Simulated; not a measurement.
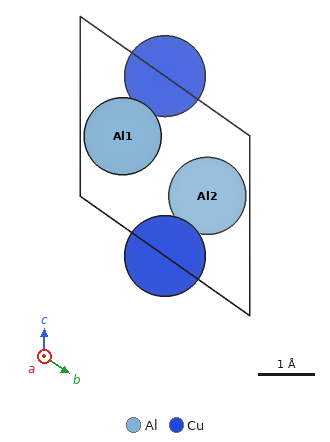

*The structure as given in the input (spheres-only view of the cell of the calculation, along the a axis; atoms are numbered from 1 in the order of the input).*

# Al2Cu: geometry relaxation

The run: geometry relaxation of Al2Cu (3 atoms in the cell). Method and program: DFT, r2SCAN, PAW with the program's default frozen-core files, scalar-relativistic, no spin polarisation.

The structure derives from a Materials Project entry. Its volume is 0.80 times that of the source entry. It belongs to a series of runs on one base structure; here: shape and atoms relaxed at 0.8 of the volume. Figures and captions count atoms from 1; the log counts them from 0 in places.

**Input file**
```yaml
crystal:
  lattice:
    - [-1.8847983737, 1.8847983737, 2.6467212148]
    - [1.8847983737, -1.8847983737, 2.6467212148]
    - [1.8847983737, 1.8847983737, -2.6467212148]
  atoms:
    - { symbol: Al, position: [0.75, 0.25, 0.5] }
    - { symbol: Al, position: [0.25, 0.75, 0.5] }
    - { symbol: Cu, position: [0.5, 0.5, 0.0] }
kpoints:
  mp_grid: { grid: [13, 13, 13] }
scf:
  occupations: { method: fermi_dirac, width: 0.05 }
hamiltonian:
  xc: r2scan
  pseudopotentials: { kind: paw }
output:
  forces: true
  stress: true
relax:
  f_tol: 0.01
  max_steps: 30
  cell: { stress_tol: 0.13, fix: [volume] }
```

Hardware: 1 thread of Arm Neoverse V1, 24 GiB of memory available, shared host.

Launch command:
```bash
dft run input.yaml --threads 1 --pin off --max-ram 3072MiB --backend cpu --events-out ev --progress --plain --runs-dir out
```

**What the program printed**
```
Engine: dft, aarch64-unknown-linux-gnu
Pseudopotentials: kind: paw
Pseudopotential: Al, paw, valence charge 3, recommended cutoff 500 eV (meta_gga), Al.paw
Pseudopotential: Cu, paw, valence charge 19, recommended cutoff 500 eV (meta_gga), Cu.paw
Functional definition: r2SCAN
  parameter k0 = 0.174
  parameter k1 = 0.065
  parameter a1 = 4.9479
  exchange = r2scan_x(k0 = k0, k1 = k1, a1 = a1)
  correlation = r2scan_c
Crystal: 3 atoms, lattice volume = 37.610 Å³
Basis set: ecut = 500 eV, 941 PW (Γ), exchange–correlation on 120×120×120 points (64 copies of the dense FFT grid, shifted against one another)
Bands: 17, of which v1, the nominal top of the filled ones, is band 13 counted from 1 (12 counted from 0)
Symmetry: 16 space group operations
Space group: I4/mmm (ITA 139), of the structure as read, at distance tolerance 3.4e-5 Å
k-points: 196 of 2197
Non-local potential: Al, projectors of the file, l = 0: 2, l = 1: 2, l = 2: 1
Non-local potential: Cu, projectors of the file, l = 0: 3, l = 1: 2, l = 2: 3, l = 3: 1
PAW form: soft (Blöchl's): semilocal exchange-correlation on the pseudo side does not see the compensation charge
PAW frozen core: Al, regenerated for the run's functional (the file was generated under x = pbe(κ = 0.804, μ = 0.2195149727645171), c = pbe(β = 0.06672455060314922))
PAW frozen core: Cu, regenerated for the run's functional (the file was generated under x = pbe(κ = 0.804, μ = 0.2195149727645171), c = pbe(β = 0.06672455060314922))
PAW one-centre angular grid: Al, 302 points (default); XC on 160 Gauss nodes
PAW one-centre angular grid: Cu, 590 points (default); XC on 160 Gauss nodes
Initial density: superposition of atomic densities (neutral atoms: chi_scale 0, normalization atom), corrected by the library's trained network
Initial wavefunctions: pseudopotential atomic-orbital guess
Functional: x = r2scan, c = r2scan; τ floored in thin density (d = 2e-4 eV/Å³)
SCF iter   1: F=—  HF=-7711.715671 eV  |F-HF|=—  |Δ(HF+E_count)|=         —  Δρ=2.02e-2  dr2=1.19e-1  dr2_τ=2.54e-2  ethr=1.77e-3  ⟨swp⟩=5.8  Hψ=18063  notcnv=0
preconditioner: auto → Kerker (q_TF=auto, 2.549 Å⁻¹)  [metal: Δε(μ)=0.041 eV  Ē_g=10.708 eV  σ=0.050 eV  W_gap=0.20  n_scr=14 (ndim 8)  ℏωp=25.0 eV  f_vac=0.000  D(μ)=0.67/eV (n_scr^D=0)]
SCF iter   2: F=—  HF=-7711.755132 eV  |F-HF|=—  |Δ(HF+E_count)|=   3.95e-2  Δρ=1.41e-2  dr2=3.37e-2  dr2_τ=5.66e-4  ethr=4.74e-4  ⟨swp⟩=2.0  Hψ=7209  notcnv=0  defer=32
SCF iter   3: F=—  HF=-7711.742094 eV  |F-HF|=—  |Δ(HF+E_count)|=   1.30e-2  Δρ=4.30e-3  dr2=1.01e-2  dr2_τ=3.32e-5  ethr=1.35e-4  ⟨swp⟩=2.1  Hψ=5734  notcnv=0  defer=32
SCF iter   4: F=—  HF=-7711.739685 eV  |F-HF|=—  |Δ(HF+E_count)|=   2.41e-3  Δρ=1.46e-3  dr2=5.90e-4  dr2_τ=1.18e-5  ethr=4.04e-5  ⟨swp⟩=1.7  Hψ=4983  notcnv=0  defer=32
SCF iter   5: F=—  HF=-7711.739756 eV  |F-HF|=—  |Δ(HF+E_count)|=   7.09e-5  Δρ=6.69e-4  dr2=1.56e-4  dr2_τ=9.85e-7  ethr=2.36e-6  ⟨swp⟩=2.1  Hψ=5384  notcnv=0  defer=32
SCF iter   6: F=—  HF=-7711.739746 eV  |F-HF|=—  |Δ(HF+E_count)|=   1.00e-5  Δρ=2.07e-4  dr2=1.88e-5  dr2_τ=1.19e-7  ethr=6.23e-7  ⟨swp⟩=2.3  Hψ=5529  notcnv=0  defer=32
SCF iter   7: F=—  HF=-7711.739745 eV  |F-HF|=—  |Δ(HF+E_count)|=   7.57e-7  Δρ=7.53e-5  dr2=2.68e-6  dr2_τ=1.78e-8  ethr=7.53e-8  ⟨swp⟩=2.3  Hψ=4465  notcnv=0  defer=32
SCF iter   8: F=—  HF=-7711.739746 eV  |F-HF|=—  |Δ(HF+E_count)|=   5.82e-7  Δρ=1.83e-5  dr2=1.17e-7  dr2_τ=4.76e-10  ethr=1.07e-8  ⟨swp⟩=2.0  Hψ=4915  notcnv=0  defer=32
SCF iter   9: F=-7711.739746 eV  HF=-7711.739746 eV  |F-HF|=2.08e-9  |Δ(HF+E_count)|=   1.98e-8  Δρ=3.69e-6  dr2=4.94e-9  dr2_τ=4.13e-11  ethr=4.00e-10  ⟨swp⟩=4.0  Hψ=10270  notcnv=0
SCF 1 converged in 9 iterations: F = -7711.739746 eV  dr2 = 4.94e-9
  greatest PAW one-centre occupation: 1.000 electrons in one spin orbital (limit 2), on the Cu atom at site 2 (counted from 0), in its partial waves of l = 0
relax step   1: F+E_penalty+E_count = -7711.73974575 eV  Δ(F+E_penalty+E_count) = +0.000e0 eV  max|allowed force component| = 5.782e-18 eV/Å  Δτ_max = 0.0000 Å  P = +39.045 GPa  Ω = 37.610 Å³  fix = [volume]  reactions: volume +39.045 GPa  (9 SCF iters, dr2 threshold 1.00e-7 eV, accepted)
Initial density: handed on by an earlier stage of this run
Initial wavefunctions: those handed on with the density
iter 1 solved again at ethr=9.44e-8 eV; its pass at ethr=3.10e-3 eV (dr2=2.36e-5 eV) is discarded
SCF iter   1: F=—  HF=-7711.740151 eV  |F-HF|=—  |Δ(HF+E_count)|=         —  Δρ=2.13e-4  dr2=1.54e-5  dr2_τ=1.37e-4  ethr=9.44e-8  ⟨swp⟩=2.8  Hψ=19405  notcnv=0
preconditioner: auto → Kerker (q_TF=auto, 2.549 Å⁻¹)  [metal: Δε(μ)=0.006 eV  Ē_g=10.546 eV  σ=0.050 eV  W_gap=0.03  n_scr=14 (ndim 8)  ℏωp=25.0 eV  f_vac=0.000  D(μ)=0.67/eV (n_scr^D=0)]
SCF iter   2: F=—  HF=-7711.740323 eV  |F-HF|=—  |Δ(HF+E_count)|=   1.72e-4  Δρ=1.74e-4  dr2=1.05e-5  dr2_τ=1.03e-7  ethr=6.15e-8  ⟨swp⟩=2.0  Hψ=5788  notcnv=0
SCF iter   3: F=-7711.740325 eV  HF=-7711.740325 eV  |F-HF|=1.43e-7  |Δ(HF+E_count)|=   1.37e-6  Δρ=2.84e-5  dr2=2.96e-7  dr2_τ=1.36e-8  ethr=1.20e-9  ⟨swp⟩=3.2  Hψ=14008  notcnv=0
SCF 2 converged in 3 iterations: F = -7711.740325 eV  dr2 = 2.96e-7
relax step   2: F+E_penalty+E_count = -7711.74032468 eV  Δ(F+E_penalty+E_count) = -5.789e-4 eV  max|allowed force component| = 4.207e-30 eV/Å  Δτ_max = 0.0000 Å  P = +39.044 GPa  Ω = 37.610 Å³  energy of the carried Pulay correction = -2.319e-7 eV  fix = [volume]  reactions: volume +39.044 GPa  (3 SCF iters, dr2 threshold 3.00e-7 eV, accepted)
iter 1 solved again at ethr=5.59e-8 eV; its pass at ethr=3.10e-3 eV (dr2=1.40e-5 eV) is discarded
SCF iter   1: F=—  HF=-7711.740357 eV  |F-HF|=—  |Δ(HF+E_count)|=         —  Δρ=1.67e-4  dr2=9.88e-6  dr2_τ=6.22e-5  ethr=5.59e-8  ⟨swp⟩=2.1  Hψ=18971  notcnv=0
preconditioner: auto → Kerker (q_TF=auto, 2.549 Å⁻¹)  [metal: Δε(μ)=0.041 eV  Ē_g=10.545 eV  σ=0.050 eV  W_gap=0.20  n_scr=14 (ndim 8)  ℏωp=25.0 eV  f_vac=0.000  D(μ)=0.67/eV (n_scr^D=0)]
SCF iter   2: F=—  HF=-7711.740434 eV  |F-HF|=—  |Δ(HF+E_count)|=   7.65e-5  Δρ=1.30e-4  dr2=6.20e-6  dr2_τ=5.55e-8  ethr=3.95e-8  ⟨swp⟩=2.0  Hψ=5777  notcnv=0
SCF iter   3: F=—  HF=-7711.740435 eV  |F-HF|=—  |Δ(HF+E_count)|=   9.36e-7  Δρ=8.69e-5  dr2=1.68e-6  dr2_τ=1.57e-8  ethr=2.48e-8  ⟨swp⟩=2.0  Hψ=4986  notcnv=0
SCF iter   4: F=—  HF=-7711.740434 eV  |F-HF|=—  |Δ(HF+E_count)|=   3.87e-7  Δρ=4.89e-5  dr2=5.28e-7  dr2_τ=6.72e-9  ethr=6.74e-9  ⟨swp⟩=2.3  Hψ=5226  notcnv=0
SCF iter   5: F=-7711.740434 eV  HF=-7711.740434 eV  |F-HF|=8.82e-9  |Δ(HF+E_count)|=   5.51e-8  Δρ=1.37e-5  dr2=3.85e-8  dr2_τ=5.74e-10  ethr=1.11e-9  ⟨swp⟩=4.0  Hψ=10498  notcnv=0
SCF 3 converged in 5 iterations: F = -7711.740434 eV  dr2 = 3.85e-8
relax step   3: F+E_penalty+E_count = -7711.74043434 eV  Δ(F+E_penalty+E_count) = -1.097e-4 eV  max|allowed force component| = 1.272e-17 eV/Å  Δτ_max = 0.0000 Å  P = +39.043 GPa  Ω = 37.610 Å³  energy of the carried Pulay correction = -3.878e-7 eV  fix = [volume]  reactions: volume +39.043 GPa  (5 SCF iters, dr2 threshold 2.76e-7 eV, accepted)
Initial wavefunctions: pseudopotential atomic-orbital guess (no wavefunctions were taken with the density)
iter 1 solved again at ethr=3.86e-8 eV; its pass at ethr=3.10e-3 eV (dr2=9.64e-6 eV) is discarded
SCF iter   1: F=—  HF=-7711.740429 eV  |F-HF|=—  |Δ(HF+E_count)|=         —  Δρ=6.78e-5  dr2=7.30e-8  dr2_τ=1.18e-8  ethr=3.86e-8  ⟨swp⟩=3.1  Hψ=26947  notcnv=0
SCF iter   2: F=—  HF=-7711.740432 eV  |F-HF|=—  |Δ(HF+E_count)|=   2.83e-6  Δρ=3.56e-5  dr2=3.75e-8  dr2_τ=7.64e-8  ethr=2.92e-10  ⟨swp⟩=2.0  Hψ=4986  notcnv=0
SCF iter   3: F=—  HF=-7711.740434 eV  |F-HF|=—  |Δ(HF+E_count)|=   1.66e-6  Δρ=2.08e-5  dr2=1.57e-8  dr2_τ=2.51e-8  ethr=1.50e-10  ⟨swp⟩=2.0  Hψ=4974  notcnv=0
SCF iter   4: F=—  HF=-7711.740434 eV  |F-HF|=—  |Δ(HF+E_count)|=   8.35e-7  Δρ=2.15e-6  dr2=4.46e-10  dr2_τ=1.92e-10  ethr=6.29e-11  ⟨swp⟩=2.0  Hψ=4986  notcnv=0
SCF iter   5: F=-7711.740434 eV  HF=-7711.740434 eV  |F-HF|=4.11e-10  |Δ(HF+E_count)|=   5.87e-9  Δρ=4.57e-7  dr2=9.30e-12  dr2_τ=1.22e-11  ethr=1.00e-12  ⟨swp⟩=4.1  Hψ=10699  notcnv=0
SCF 4 converged in 5 iterations: F = -7711.740434 eV  dr2 = 9.30e-12
relax step   4: F+E_penalty+E_count = -7711.74043435 eV  Δ(F+E_penalty+E_count) = -3.614e-9 eV  max|allowed force component| = 1.619e-17 eV/Å  Δτ_max = 0.0000 Å  P = +39.043 GPa  Ω = 37.610 Å³  fix = [volume]  reactions: volume +39.043 GPa  stress off target by 4.58e-3 GPa on what of the cell is left free  SCF on the basis re-selected at this cell (its energy is not comparable with the rows above)  (5 SCF iters)
```

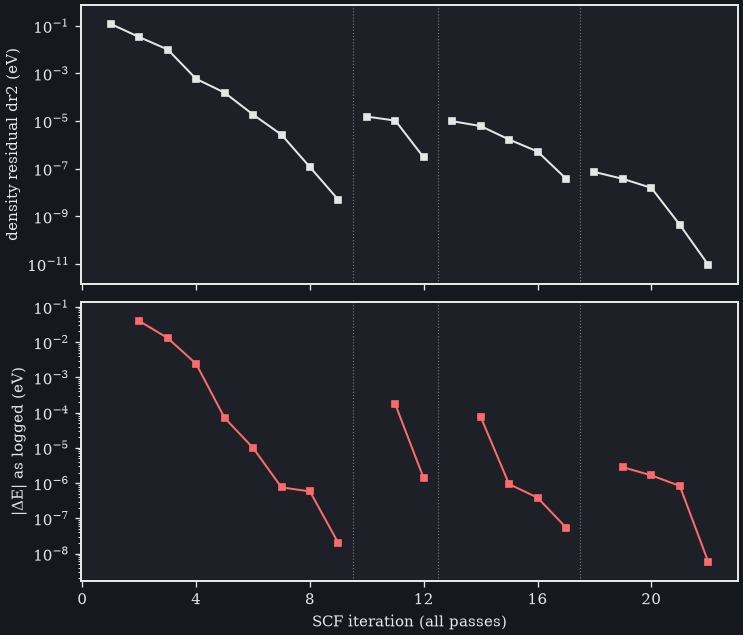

*Convergence of the self-consistent field: density residual dr2 and size of the energy change against the SCF iteration. The dotted lines part the SCF passes of the relaxation: geometry steps, rejected trials and re-solves on a re-selected basis.*

The passes take 9, 3, 5 and 5 iterations.

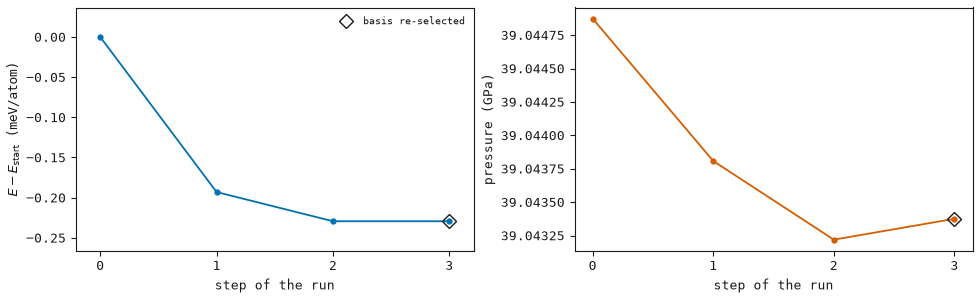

*Progress of the relaxation, step by step (the first geometry is step 0 here and step 1 in the log).*

The energy falls by 0.2 meV per atom in 2 geometry steps. All forces vanish by symmetry, so only the cell relaxes. The pressure goes from 39.04 to 39.04 GPa. The atoms keep their places relative to the cell (all moves are under 0.005 Å). A last SCF at the same geometry on a re-selected plane-wave basis shifts the energy by next to nothing (0.0 meV per atom).

```
basis re-selected at this cell: Δ(F+E_penalty+E_count) = -3.614e-9 eV, ΔP = +0.000 GPa vs the last step (what re-selecting the basis moved, of the pressure what is left beyond the Pulay correction that the steps carried, after the strain that the cell walked since its last selection, with what the two solves' SCF thresholds leave and, on support functions, any second-order correction that the steps lacked; it is no measure of the basis error at this ecutwfc). This SCF's stress stands 4.58e-3 GPa from its target on what of the cell is left free (relax.cell.stress_tol is 1.30e-1 GPa) and its largest allowed force component is 1.62e-17 eV/Å (relax.f_tol is 1.00e-2 eV/Å): within both
SCF converged after 5 iterations
Free energy (F): -7711.740434 eV
Harris-Foulkes:  -7711.740434 eV  (|F-HF|=4.11e-10)
Internal energy: -7711.734720 eV  (E = F + TS)
E sigma→0 (E₀):  -7711.737577 eV
Entropy (-TS):   -0.005714 eV (-1.905 meV/atom)
Fermi energy:    12.412787 eV
--- Per-component energies (eV) ---
  E_band       = -460.272564
  E_kinetic    = 358.028794
  E_local      = -5578.249926  (includes V_loc(G=0)·N_el)
  E_nonlocal   = 404.591468
  E_hartree    = 2509.879686
  E_xc         = -164.457504
  E_vxc        = -198.170783  (∫ρ·V_xc dr)
  E_paw        = -2614.685603  (= ΣΔE_a)
  E_vpaw       = -478.965216  (= ΣTr[D̂ρ^β])
  E_aug_tail   = 0.000142  (compensation charges beyond the density's cutoff)
  E_vtau       = 12.733430  (kinetic-family band-sum trace: ∫τ·v_τ [+ j·A + Jᵃ·Aᵃ] dr)
  E_ewald      = -2626.420454
  E_core_change = -0.421324  (= ΣΔE_core)
  E_smearing   = -0.005714  (= −TS)
  E_closure    = -0.000000  (closes the sum)
  Σ components = -7711.740434   (vs F -7711.740434, Δ=0.00e0)
--- Forces (eV/Å), atoms counted from 1 ---
  atom   1  Al    -0.00000000    -0.00000000     0.00000000
  atom   2  Al     0.00000000     0.00000000    -0.00000000
  atom   3  Cu     0.00000000    -0.00000000     0.00000000
  max |Σ_I F_I| component: 3.47e-18 eV/Å
--- Stress (GPa, compression-positive) ---
       39.045664      -0.000000      -0.000000
       -0.000000      39.045664       0.000000
       -0.000000       0.000000      39.038797
  P = ⅓ Tr σ = 39.0434 GPa (390.434 kbar)
--- Relaxed structure (3 steps of the walk, 3 accepted, 1 SCFs on fresh bases) ---
  F+E_penalty+E_count = -7711.74043435 eV   max|allowed force component| = 1.619e-17 eV/Å   (the final SCF, on the basis selected at the relaxed cell)
  cell:  # Å, volume = 37.6095 Å³
    - [-1.8803358737882097, 1.8803358737882097, 2.6592987638959835]
    - [1.8803358737882097, -1.8803358737882097, 2.6592987638959835]
    - [1.8803358737882097, 1.8803358737882097, -2.6592987638959835]
  atoms:
    - { symbol: Al, position: [0.75, 0.24999999999999997, 0.49999999999999994] }
    - { symbol: Al, position: [0.24999999999999997, 0.75, 0.49999999999999994] }
    - { symbol: Cu, position: [0.5, 0.5, -1.2510037620663816e-35] }
```

**Trajectory as extended XYZ (Å, eV, eV/Å), 4 frames, from step=1 to step=4**
```
3
Lattice="-1.8848 1.8848 2.6467 1.8848 -1.8848 2.6467 1.8848 1.8848 -2.6467" Properties=species:S:1:pos:R:3:forces:R:3 step=1 energy=-7711.73975 pressure_GPa=39.04
Al    0.0000    1.8848    1.3234    0.0000   0.0000   0.0000
Al    1.8848    0.0000    1.3234    0.0000   0.0000   0.0000
Cu    0.0000    0.0000    2.6467    0.0000   0.0000   0.0000
3
Lattice="-1.8821 1.8821 2.6542 1.8821 -1.8821 2.6542 1.8821 1.8821 -2.6542" Properties=species:S:1:pos:R:3:forces:R:3 step=2 energy=-7711.74032 pressure_GPa=39.04
Al    0.0000    1.8821    1.3271    0.0000   0.0000   0.0000
Al    1.8821    0.0000    1.3271    0.0000   0.0000   0.0000
Cu    0.0000    0.0000    2.6542    0.0000   0.0000   0.0000
3
Lattice="-1.8803 1.8803 2.6593 1.8803 -1.8803 2.6593 1.8803 1.8803 -2.6593" Properties=species:S:1:pos:R:3:forces:R:3 step=3 energy=-7711.74043 pressure_GPa=39.04
Al    0.0000    1.8803    1.3296    0.0000   0.0000   0.0000
Al    1.8803    0.0000    1.3296    0.0000   0.0000   0.0000
Cu    0.0000    0.0000    2.6593    0.0000   0.0000   0.0000
3
Lattice="-1.8803 1.8803 2.6593 1.8803 -1.8803 2.6593 1.8803 1.8803 -2.6593" Properties=species:S:1:pos:R:3:forces:R:3 step=4 energy=-7711.74043 pressure_GPa=39.04
Al    0.0000    1.8803    1.3296    0.0000   0.0000   0.0000
Al    1.8803    0.0000    1.3296    0.0000   0.0000   0.0000
Cu    0.0000    0.0000    2.6593    0.0000   0.0000   0.0000
```

**Key numbers**

```json
{"quantity": "outcome", "value": "converged"}
{"quantity": "space group (tolerance 0.01 Å)", "value": "I4/mmm (139) → Fm-3m (225)"}
{"quantity": "electrons treated", "value": "25"}
{"quantity": "free energy", "value": "−7711.7404 eV"}
{"quantity": "Fermi energy", "value": "12.413 eV"}
{"quantity": "pressure", "value": "39.04 GPa"}
{"quantity": "final volume", "value": "37.61 Å³"}
{"quantity": "largest force (length of the vector) at the end", "value": "under 0.001 eV/Å"}
{"quantity": "final cell", "value": "a = 3.761 Å, b = 3.761 Å, c = 3.761 Å, α = 120.00°, β = 120.00°, γ = 90.00°"}
{"quantity": "wall time", "value": "51 s"}
{"quantity": "peak memory", "value": "0.55 GiB"}
```

The cell is under a pressure of 39 GPa at this level, so it is not at its volume of zero pressure.
